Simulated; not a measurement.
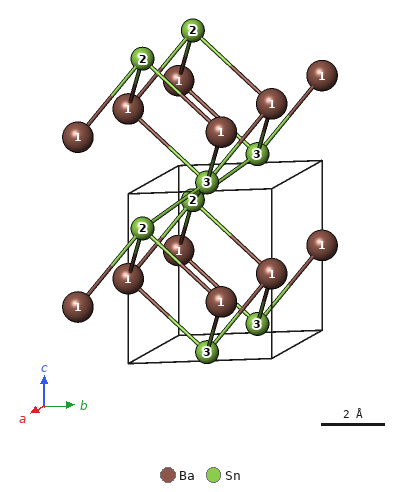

Fig. 1: The structure as given in the input (ball-and-stick view of the cell of the calculation, repeated 2 × 1 × 2, seen slightly off an axis; atoms are numbered from 1 in the order of the input). An atom can appear more than once, as a periodic image.

Single-point calculation, with input and output: BaSn2

System: BaSn2 (P-3m1, 3 atoms in the cell).
Method: DFT, PBEsol, plane waves, PAW, spin-orbit coupling.

The structure derives from an entry of the Crystallography Open Database. Figures and captions count atoms from 1; the log counts them from 0 in places.

## Input
```yaml
crystal:
  lattice:
    - [4.651999640518, 2.886748060062e-11, 0.0]
    - [-2.325999820284, 4.02874986707, 0.0]
    - [0.0, 0.0, 5.5459996635]
  atoms:
    - { symbol: Ba, position: [0.0, 0.0, 0.5] }
    - { symbol: Sn, position: [0.6666666666667, 0.3333333333333, 0.89694] }
    - { symbol: Sn, position: [0.3333333333333, 0.6666666666667, 0.10306] }
basis:
  ecutwfc: 420
  ecutrho_ratio: 6
kpoints:
  mp_grid: { grid: [6, 6, 6] }
hamiltonian:
  xc: pbesol
scf:
  occupations: { method: gaussian, width: 0.05 }
  algorithm: density_mixing
output:
  forces: true
  stress: true
magnetization:
  noncollinear: true
  spin_orbit: true
```

Run on 4 threads of Arm Neoverse V2, 24 GiB of memory available, shared host.

Run as:
```bash
dft run input.yaml --threads 4 --pin off --max-ram 9216MiB --backend cpu --events-out ev --progress --plain --runs-dir out
```

## Output
```
Engine: dft, aarch64-unknown-linux-gnu
Pseudopotentials: kind: paw_fr
Pseudopotential: Ba, paw_fr, valence charge 10, recommended cutoff 420 eV (normal), Ba.paw#standard-fr
Pseudopotential: Sn, paw_fr, valence charge 14, recommended cutoff 420 eV (normal), Sn.paw#standard-fr
Functional definition: PBEsol
  exchange = pbesol_x
  correlation = pbesol_c
non-collinear run that drives no moment, with spin-orbit: no starting moment large enough to seed its density (crystal.atoms[].spin), no starting occupations that ask for one, no magnetisation constraint and no magnetic field, so the semilocal B_xc is pinned to zero
Crystal: 3 atoms, lattice volume = 103.942 Å³
Basis set: ecut = 420 eV, 2029 PW (Γ), exchange–correlation on 80×80×96 points (8 copies of the dense FFT grid, shifted against one another)
Bands: 46, of which v1, the nominal top of the filled ones, is band 38 counted from 1 (37 counted from 0)
Symmetry: 12 space group operations + 12 with time reversal
Magnetic group: BNS 164.86 (UNI 1316), of the structure as read, at distance tolerance 4.7e-5 Å
k-points: 34 of 216
Projection manifold: j_resolved (fully-relativistic pseudo-atomic orbitals)
Non-local potential: Ba, projectors of the file, l = 0: 3, l = 1: 4, l = 2: 4, l = 3: 4
Non-local potential: Sn, projectors of the file, l = 0: 2, l = 1: 4, l = 2: 4, l = 3: 4
PAW form: soft (Blöchl's): semilocal exchange-correlation on the pseudo side does not see the compensation charge
PAW frozen core: Ba, regenerated for the run's functional, and the local potential with it (the file was generated under x = pbe(κ = 0.804, μ = 0.2195149727645171), c = pbe(β = 0.06672455060314922))
PAW frozen core: Sn, regenerated for the run's functional, and the local potential with it (the file was generated under x = pbe(κ = 0.804, μ = 0.2195149727645171), c = pbe(β = 0.06672455060314922))
PAW one-centre angular grid: Ba, 194 points (default); XC on 64 Gauss nodes
PAW one-centre angular grid: Sn, 590 points (default); XC on 64 Gauss nodes
Initial density: superposition of atomic densities (chi_scale 0.1, normalization cell, long waves kept (reshape's long-wave potential 0.00 eV rms))
Initial wavefunctions: pseudopotential atomic-orbital guess
Functional: x = pbesol(κ = 0.804, μ = 0.12345679012345678), c = pbesol(β = 0.046)
SCF iter   1: F=—  HF=-17774.351875 eV  |F-HF|=—  |Δ(HF+E_count)|=         —  Δρ=3.43e-2  dr2=4.36e0  dr2_m=0.00e0 (ungated)  ethr=3.10e-3  |M|=0.00e0 ∫|m|=0.00e0 μB  |m|>n=0.0e0 m-floor=0.0e0 τ_xc=0.0e0  β_m=0.30  ⟨swp⟩=10.8  Hψ=4787  notcnv=0
preconditioner: auto → Resta (q_TF=auto, 2.307 Å⁻¹)  ε∞=2.9  [insulator: Δε(μ)=0.071 eV  Ē_g=15.755 eV  σ=0.050 eV  W_gap=0.66  n_scr=22 (ndim 8)  ℏωp=21.9 eV  f_vac=0.000  D(μ)=0.81/eV (n_scr^D=2)  ε∞_Penn≈2.9]
spin=Noncollinear: Resta preconditioning applied to the charge; magnetization (m_x, m_y, m_z) channels mix plain (no charge-response kernel on spin).
SCF iter   2: F=—  HF=-17773.337371 eV  |F-HF|=—  |Δ(HF+E_count)|=    1.01e0  Δρ=2.02e-2  dr2=1.31e0  dr2_m=0.00e0 (ungated)  ethr=3.10e-3  |M|=0.00e0 ∫|m|=0.00e0 μB  |m|>n=0.0e0 m-floor=0.0e0 τ_xc=0.0e0  β_m=0.47  ⟨swp⟩=4.4  Hψ=1748  notcnv=0  defer=90
SCF iter   3: F=—  HF=-17772.945165 eV  |F-HF|=—  |Δ(HF+E_count)|=   3.92e-1  Δρ=6.06e-3  dr2=3.68e-2  dr2_m=0.00e0 (ungated)  ethr=3.10e-3  |M|=0.00e0 ∫|m|=0.00e0 μB  |m|>n=0.0e0 m-floor=0.0e0 τ_xc=0.0e0  β_m=0.73  ⟨swp⟩=5.2  Hψ=1775  notcnv=0  defer=90
SCF iter   4: F=—  HF=-17772.940938 eV  |F-HF|=—  |Δ(HF+E_count)|=   4.23e-3  Δρ=9.65e-4  dr2=2.73e-3  dr2_m=0.00e0 (ungated)  ethr=9.69e-5  |M|=0.00e0 ∫|m|=0.00e0 μB  |m|>n=0.0e0 m-floor=0.0e0 τ_xc=0.0e0  β_m=0.82  ⟨swp⟩=4.3  Hψ=1742  notcnv=0  defer=90
SCF iter   5: F=—  HF=-17772.940534 eV  |F-HF|=—  |Δ(HF+E_count)|=   4.04e-4  Δρ=2.49e-4  dr2=8.04e-5  dr2_m=0.00e0 (ungated)  ethr=7.19e-6  |M|=0.00e0 ∫|m|=0.00e0 μB  |m|>n=0.0e0 m-floor=0.0e0 τ_xc=0.0e0  β_m=0.90  ⟨swp⟩=2.0  Hψ=903  notcnv=0  defer=90
SCF iter   6: F=—  HF=-17772.940573 eV  |F-HF|=—  |Δ(HF+E_count)|=   3.85e-5  Δρ=5.64e-5  dr2=2.95e-6  dr2_m=0.00e0 (ungated)  ethr=2.12e-7  |M|=0.00e0 ∫|m|=0.00e0 μB  |m|>n=0.0e0 m-floor=0.0e0 τ_xc=0.0e0  β_m=0.88  ⟨swp⟩=2.0  Hψ=1366  notcnv=0  defer=90
SCF iter   7: F=—  HF=-17772.940573 eV  |F-HF|=—  |Δ(HF+E_count)|=   1.42e-7  Δρ=1.52e-5  dr2=2.70e-7  dr2_m=0.00e0 (ungated)  ethr=7.77e-9  |M|=0.00e0 ∫|m|=0.00e0 μB  |m|>n=0.0e0 m-floor=0.0e0 τ_xc=0.0e0  β_m=0.86  ⟨swp⟩=2.0  Hψ=1350  notcnv=0  defer=90
SCF iter   8: F=-17772.940573 eV  HF=-17772.940573 eV  |F-HF|=2.42e-9  |Δ(HF+E_count)|=   4.06e-9  Δρ=3.82e-6  dr2=1.51e-8  dr2_m=0.00e0 (ungated)  ethr=2.63e-10  |M|=0.00e0 ∫|m|=0.00e0 μB  |m|>n=0.0e0 m-floor=0.0e0 τ_xc=0.0e0  ⟨swp⟩=14.7  Hψ=4624  notcnv=0
SCF 1 converged in 8 iterations: F = -17772.940573 eV  dr2 = 1.51e-8
  greatest PAW one-centre occupation: 0.990 electrons in one spin orbital (limit 2), on the Sn atom at site 2 (counted from 0), in its partial waves of l = 2
```

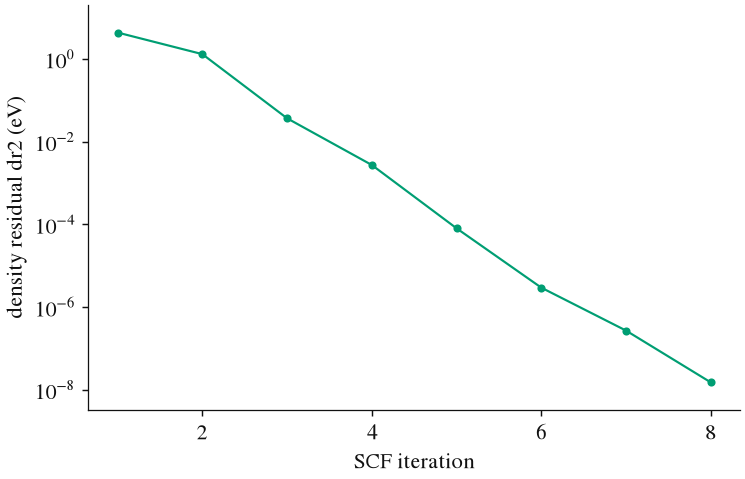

Fig. 2: Convergence of the self-consistent field: density residual dr2 against the SCF iteration. The residual falls at every step.

```
SCF converged after 8 iterations
Magnetization: |M| = 0.0000 μB,  M = (+0.0000, +0.0000, +0.0000) μB
Absolute magnetization: 0.0000 μB (∫|m|)
  site 0: m = (+0.0000, +0.0000, +0.0000) μB, |m| = 0.0000 μB  (R = 1.43 Å)
  site 1: m = (+0.0000, +0.0000, +0.0000) μB, |m| = 0.0000 μB  (R = 1.20 Å)
  site 2: m = (+0.0000, +0.0000, +0.0000) μB, |m| = 0.0000 μB  (R = 1.20 Å)
Free energy (F): -17772.940573 eV
Harris-Foulkes:  -17772.940573 eV  (|F-HF|=2.42e-9)
Internal energy: -17772.939607 eV  (E = F + TS)
E sigma→0 (E₀):  -17772.940090 eV
Entropy (-TS):   -0.000965 eV (-0.322 meV/atom)
Fermi energy:    9.142972 eV
--- Per-component energies (eV) ---
  E_band       = -256.818981
  E_kinetic    = 544.891754
  E_local      = -2550.895755  (includes V_loc(G=0)·N_el)
  E_nonlocal   = -2.260643
  E_hartree    = 1415.221400
  E_xc         = -926.195798
  E_vxc        = -330.168066  (∫ρ·V_xc dr)
  E_paw        = -13280.581374  (= ΣΔE_a)
  E_vpaw       = -748.831214  (= ΣTr[D̂ρ^β])
  E_aug_tail   = -0.000001  (compensation charges beyond the density's cutoff)
  E_ewald      = -2973.847707
  E_core_change = 0.728517  (= ΣΔE_core)
  E_smearing   = -0.000965  (= −TS)
  E_closure    = -0.000000  (closes the sum)
  Σ components = -17772.940573   (vs F -17772.940573, Δ=0.00e0)
--- Forces (eV/Å), atoms counted from 1 ---
  atom   1  Ba     0.00000000     0.00000000     0.00000000
  atom   2  Sn     0.00000000    -0.00000000    -0.02412498
  atom   3  Sn    -0.00000000     0.00000000     0.02412498
  max |Σ_I F_I| component: 2.10e-30 eV/Å
--- Stress (GPa, compression-positive) ---
        0.195082       0.000000      -0.000000
        0.000000       0.195082      -0.000000
       -0.000000      -0.000000      -0.716826
  P = ⅓ Tr σ = -0.1089 GPa (-1.089 kbar)
```

## Summary

- outcome: converged
- space group (tolerance 0.01 Å): P-3m1 (164)
- electrons treated: 38
- free energy: −17772.9406 eV
- Fermi energy: 9.143 eV
- net moment of the cell: 0.00 μB
- integrated absolute moment: 0.00 μB
- pressure: −0.11 GPa
- largest force (length of the vector): 0.024 eV/Å
- wall time: 9.3 s (CPU time 36 s)
- peak memory: 0.89 GiB

Settings chosen away from the usual ones: basis.ecutrho_ratio = 6, scf.algorithm = "density_mixing".
